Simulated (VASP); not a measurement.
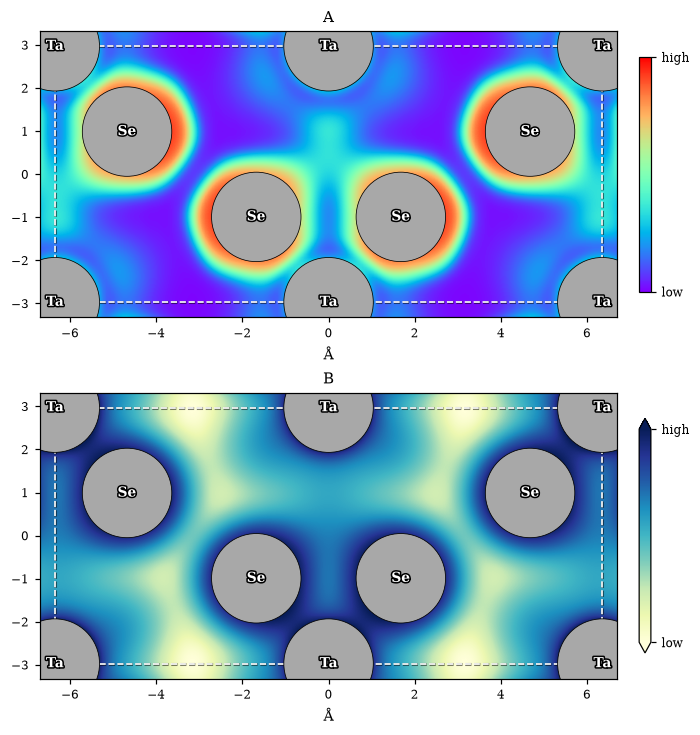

TaSe₂: 2 fields on the (110) plane of the conventional cell, with unlabelled colour scales. Grey discs cover the atomic cores.

Space group P6₃/mmc; not relaxed (largest force 0.3 eV/Å); computed pressure about −4 GPa in this cell.

All numbers below come from Kohn-Sham DFT of a periodic cell, LDA, VASP PAW LDA potentials, recommended (VASP).

**Which field does each panel show? The fields are: electron localisation function and valence pseudo-density.**

Panel A: electron localisation function. Panel B: valence pseudo-density. From the grid: Ta–Se (2.60 Å): the density is about 0.47 e/Å³ at the midpoint; the ELF is about 0.55 at the midpoint.

Cost: the LDA single point behind this (6 atoms in its input) took 91 s (wall time) on one MPI rank of Intel Xeon Platinum 8488C (Sapphire Rapids). The host was shared with other jobs, which can slow a run.
